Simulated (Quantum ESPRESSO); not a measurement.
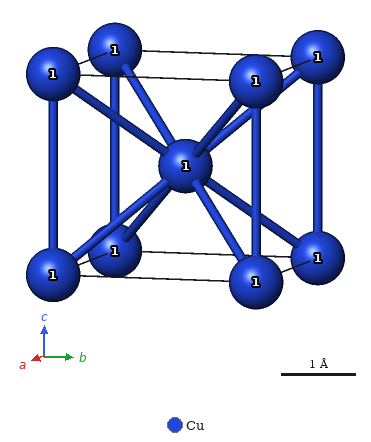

**Figure 1.** The structure (ball-and-stick view of the cell 2 times as large as that of the calculation, set on its symmetry axes, seen slightly off an axis; atoms are numbered from 1 in the order of the input). An atom can appear more than once, as a periodic image.

# Cu: relaxation of cell and atoms

System: Cu (I4/mmm, 1 atom in the cell).
Method: Kohn-Sham DFT of a periodic cell, PBEsol, GBRV 1.5 PBEsol, no spin polarisation (Quantum ESPRESSO 7.5).

The structure derives from a Materials Project entry.

What the program printed:
```
This program is part of the open-source Quantum ESPRESSO suite
     for quantum simulation of materials; please cite
         "P. Giannozzi et al., J. Phys.:Condens. Matter 21 395502 (2009);
         "P. Giannozzi et al., J. Phys.:Condens. Matter 29 465901 (2017);
         "P. Giannozzi et al., J. Chem. Phys. 152 154105 (2020);
          URL
     in publications or presentations arising from this work. More details at

     Message from routine setup:
     using ibrav=0 with symmetry is DISCOURAGED, use correct ibrav instead

     K-points division:     npool     =       2
     Subspace diagonalization in iterative solution of the eigenvalue problem:
     a serial algorithm will be used

     G-vector sticks info
     --------------------
     sticks:   dense  smooth     PW     G-vecs:    dense   smooth      PW
     Sum         813     407    133                15275     5329    1011

     Using Slab Decomposition

     bravais-lattice index     =            0
     lattice parameter (alat)  =       4.6508  a.u.
     unit-cell volume          =      77.3231 (a.u.)^3
     number of atoms/cell      =            1
     number of atomic types    =            1
     number of electrons       =        19.00
     number of Kohn-Sham states=           16
     kinetic-energy cutoff     =      64.0000  Ry
     charge density cutoff     =     515.0000  Ry
     scf convergence threshold =      2.0E-10
     mixing beta               =       0.5000
     number of iterations used =            8  plain     mixing
     energy convergence thresh.=      1.0E-05
     force convergence thresh. =      4.0E-04
     press convergence thresh. =      3.0E-01
     Exchange-correlation= SLA  PW   PSX  PSC
                           (   1   4  10   8   0   0   0)
     nstep                     =           40

     celldm(1)=   4.650764  celldm(2)=   0.000000  celldm(3)=   0.000000
     celldm(4)=   0.000000  celldm(5)=   0.000000  celldm(6)=   0.000000

     crystal axes: (cart. coord. in units of alat)
               a(1) = (  -0.586244   0.586244   0.559138 )
               a(2) = (   0.586244  -0.586244   0.559138 )
               a(3) = (   0.586244   0.586244  -0.559138 )

     reciprocal axes: (cart. coord. in units 2 pi/alat)
               b(1) = (  0.000000  0.852887  0.894234 )
               b(2) = (  0.852887  0.000000  0.894234 )
               b(3) = (  0.852887  0.852887  0.000000 )

     PseudoPot. # 1 for Cu read from file:
     cu_pbesol_v1.2.uspp.F.UPF
     Pseudo is Ultrasoft + core correction, Zval = 19.0
     Generated by new atomic code, or converted to UPF format
     Using radial grid of  867 points,  6 beta functions with:
                l(1) =   0
                l(2) =   0
                l(3) =   1
                l(4) =   1
                l(5) =   2
                l(6) =   2
     Q(r) pseudized with  8 coefficients,  rinner =    1.150   1.150   1.150
                                                       1.150   1.150

     atomic species   valence    mass     pseudopotential
     Cu               19.00    63.54600     Cu( 1.00)

     16 Sym. Ops., with inversion, found

   Cartesian axes

     site n.     atom                  positions (alat units)
         1        Cu     tau(   1) = (   0.0000000   0.0000000   0.0000000  )

     number of k points=   196  Fermi-Dirac smearing, width (Ry)=  0.0037

     Number of k-points >= 100: set verbosity='high' to print them.

     Dense  grid:    15275 G-vectors     FFT dimensions: (  36,  36,  36)

     Smooth grid:     5329 G-vectors     FFT dimensions: (  24,  24,  24)

     Check: negative core charge=   -0.000002

     Initial potential from superposition of free atoms

     starting charge      18.0000, renormalised to      19.0000
     Starting wfcs are   13 randomized atomic wfcs +    3 random wfcs

     Self-consistent Calculation

     iteration #  1     ecut=    64.00 Ry     beta= 0.50
     Davidson diagonalization with overlap
     ethr =  1.00E-02,  avg # of iterations =  5.8

     total energy              =    -400.83515979 Ry
     estimated scf accuracy    <       5.33584539 Ry

     iteration #  2     ecut=    64.00 Ry     beta= 0.50
     Davidson diagonalization with overlap
     ethr =  1.00E-02,  avg # of iterations =  2.9

     total energy              =    -402.95470238 Ry
     estimated scf accuracy    <       5.67250928 Ry

     iteration #  3     ecut=    64.00 Ry     beta= 0.50
     Davidson diagonalization with overlap
     ethr =  1.00E-02,  avg # of iterations =  2.0

     total energy              =    -403.52364732 Ry
     estimated scf accuracy    <       0.27602865 Ry

     iteration #  4     ecut=    64.00 Ry     beta= 0.50
     Davidson diagonalization with overlap
     ethr =  1.45E-03,  avg # of iterations =  1.2

     total energy              =    -403.53606251 Ry
     estimated scf accuracy    <       0.10600179 Ry

     iteration #  5     ecut=    64.00 Ry     beta= 0.50
     Davidson diagonalization with overlap
     ethr =  5.58E-04,  avg # of iterations =  1.1

     total energy              =    -403.48248532 Ry
     estimated scf accuracy    <       0.14094959 Ry

     iteration #  6     ecut=    64.00 Ry     beta= 0.50
     Davidson diagonalization with overlap
     ethr =  5.58E-04,  avg # of iterations =  2.0

     total energy              =    -403.51104612 Ry
     estimated scf accuracy    <       0.00477099 Ry

     iteration #  7     ecut=    64.00 Ry     beta= 0.50
     Davidson diagonalization with overlap
     ethr =  2.51E-05,  avg # of iterations =  1.8

     total energy              =    -403.51177166 Ry
     estimated scf accuracy    <       0.00158192 Ry

     iteration #  8     ecut=    64.00 Ry     beta= 0.50
     Davidson diagonalization with overlap
     ethr =  8.33E-06,  avg # of iterations =  1.4

     total energy              =    -403.51087272 Ry
     estimated scf accuracy    <       0.00455700 Ry

     iteration #  9     ecut=    64.00 Ry     beta= 0.50
     Davidson diagonalization with overlap
     ethr =  8.33E-06,  avg # of iterations =  1.1

     total energy              =    -403.51102740 Ry
     estimated scf accuracy    <       0.00093379 Ry

     iteration # 10     ecut=    64.00 Ry     beta= 0.50
     Davidson diagonalization with overlap
     ethr =  4.91E-06,  avg # of iterations =  1.0

     total energy              =    -403.51096899 Ry
     estimated scf accuracy    <       0.00062385 Ry

[... 73 further cycles ...]
     iteration # 13     ecut=    64.00 Ry     beta= 0.50
     Davidson diagonalization with overlap
     ethr =  3.89E-08,  avg # of iterations =  2.0

     total energy              =    -403.51086023 Ry
     estimated scf accuracy    <       0.00000063 Ry

     iteration # 14     ecut=    64.00 Ry     beta= 0.50
     Davidson diagonalization with overlap
     ethr =  3.32E-09,  avg # of iterations =  3.0

     total energy              =    -403.51085137 Ry
     estimated scf accuracy    <       0.00004385 Ry

     iteration # 15     ecut=    64.00 Ry     beta= 0.50
     Davidson diagonalization with overlap
     ethr =  3.32E-09,  avg # of iterations =  3.0

     total energy              =    -403.51085752 Ry
     estimated scf accuracy    <          1.4E-09 Ry

     iteration # 16     ecut=    64.00 Ry     beta= 0.50
     Davidson diagonalization with overlap
     ethr =  7.20E-12,  avg # of iterations =  2.9

     total energy              =    -403.51085752 Ry
     estimated scf accuracy    <          6.5E-09 Ry

     iteration # 17     ecut=    64.00 Ry     beta= 0.50
     Davidson diagonalization with overlap
     ethr =  7.20E-12,  avg # of iterations =  1.0

     total energy              =    -403.51085752 Ry
     estimated scf accuracy    <          2.6E-09 Ry

     iteration # 18     ecut=    64.00 Ry     beta= 0.50
     Davidson diagonalization with overlap
     ethr =  7.20E-12,  avg # of iterations =  1.0

     total energy              =    -403.51085752 Ry
     estimated scf accuracy    <          9.8E-10 Ry

     iteration # 19     ecut=    64.00 Ry     beta= 0.50
     Davidson diagonalization with overlap
     ethr =  5.14E-12,  avg # of iterations =  1.0

     total energy              =    -403.51085752 Ry
     estimated scf accuracy    <          4.8E-10 Ry

     iteration # 20     ecut=    64.00 Ry     beta= 0.50
     Davidson diagonalization with overlap
     ethr =  2.51E-12,  avg # of iterations =  2.0

     total energy              =    -403.51085752 Ry
     estimated scf accuracy    <          2.3E-11 Ry

     iteration # 21     ecut=    64.00 Ry     beta= 0.50
     Davidson diagonalization with overlap
     ethr =  1.20E-13,  avg # of iterations =  1.7

     total energy              =    -403.51085752 Ry
     estimated scf accuracy    <          2.2E-12 Ry

     iteration # 22     ecut=    64.00 Ry     beta= 0.50
     Davidson diagonalization with overlap
     ethr =  1.00E-13,  avg # of iterations =  1.0

     End of self-consistent calculation

     Number of k-points >= 100: set verbosity='high' to print the bands.

     the Fermi energy is    16.8618 ev

!    total energy              =    -403.51085752 Ry
     estimated scf accuracy    <          4.0E-14 Ry
     smearing contrib. (-TS)   =      -0.00018604 Ry
     internal energy E=F+TS    =    -403.51067148 Ry

     The total energy is F=E-TS. E is the sum of the following terms:
     one-electron contribution =    -261.56894562 Ry
     hartree contribution      =     142.68657968 Ry
     xc contribution           =     -38.41978870 Ry
     ewald contribution        =    -246.20851683 Ry

     convergence has been achieved in  22 iterations

     Forces acting on atoms (cartesian axes, Ry/au):

     atom    1 type  1   force =     0.00000000    0.00000000    0.00000000

     Total force =     0.000000     Total SCF correction =     0.000000

     Computing stress (Cartesian axis) and pressure

          total   stress  (Ry/bohr**3)                   (kbar)     P=       20.31
   0.00013865  -0.00000000  -0.00000000           20.40       -0.00       -0.00
  -0.00000000   0.00013865  -0.00000000           -0.00       20.40       -0.00
  -0.00000000   0.00000000   0.00013697           -0.00        0.00       20.15

=------------------------------------------------------------------------------=
   JOB DONE.
=------------------------------------------------------------------------------=
```

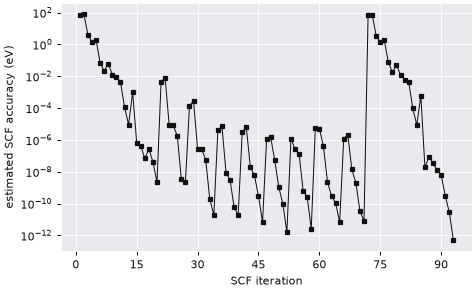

**Figure 2.** Convergence of the self-consistent field: estimated SCF accuracy against the iteration. The field takes 93 iterations in all.

This output came from the following input.

Input:
```
&CONTROL
  calculation = 'vc-relax'
  prefix = 'pwscf'
  outdir = './tmp'
  pseudo_dir = './pseudo'
  tprnfor = .true.
  tstress = .true.
  disk_io = 'low'
  nstep = 40
  forc_conv_thr = 0.0004
  etot_conv_thr = 1d-05
/
&SYSTEM
  ibrav = 0
  nat = 1
  ntyp = 1
  ecutwfc = 64
  ecutrho = 515
  nbnd = 16
  occupations = 'smearing'
  smearing = 'fd'
  degauss = 0.00367493
/
&ELECTRONS
  conv_thr = 2d-10
  electron_maxstep = 120
  mixing_beta = 0.5
/
&IONS
  ion_dynamics = 'bfgs'
/
&CELL
  cell_dynamics = 'bfgs'
  press = 20
  press_conv_thr = 0.3
/
ATOMIC_SPECIES
Cu    63.5460 cu_pbesol_v1.2.uspp.F.UPF
CELL_PARAMETERS bohr
  -2.7264842292    2.7264842292    2.6004170657
   2.7264842292   -2.7264842292    2.6004170657
   2.7264842292    2.7264842292   -2.6004170657
ATOMIC_POSITIONS bohr
Cu     0.0000000000    0.0000000000    0.0000000000
K_POINTS automatic
13 13 13 0 0 0
```

Command:
```bash
OMP_NUM_THREADS=1 mpirun -n 2 pw.x -nk 2 -in pw.in > pw.out
```

Key numbers:

- outcome: converged
- space group (tolerance 0.01 Å): I4/mmm (139)
- electrons treated: 19
- free energy: −5490.0449 eV
- Fermi energy: 16.862 eV
- gap on the k-point mesh: none (metallic)
- pressure: 2.03 GPa
- final volume: 11.26 Å³
- largest force (length of the vector) at the end: under 0.001 eV/Å
- final cell: a = 2.446 Å, b = 2.446 Å, c = 2.446 Å, α = 108.39°, β = 108.39°, γ = 111.66°
- hardware: 2 threads of Arm Neoverse V1, 24 GiB of memory available, shared host
- wall time: 2.6 min (CPU time 5.2 min)
- peak memory: 0.18 GiB
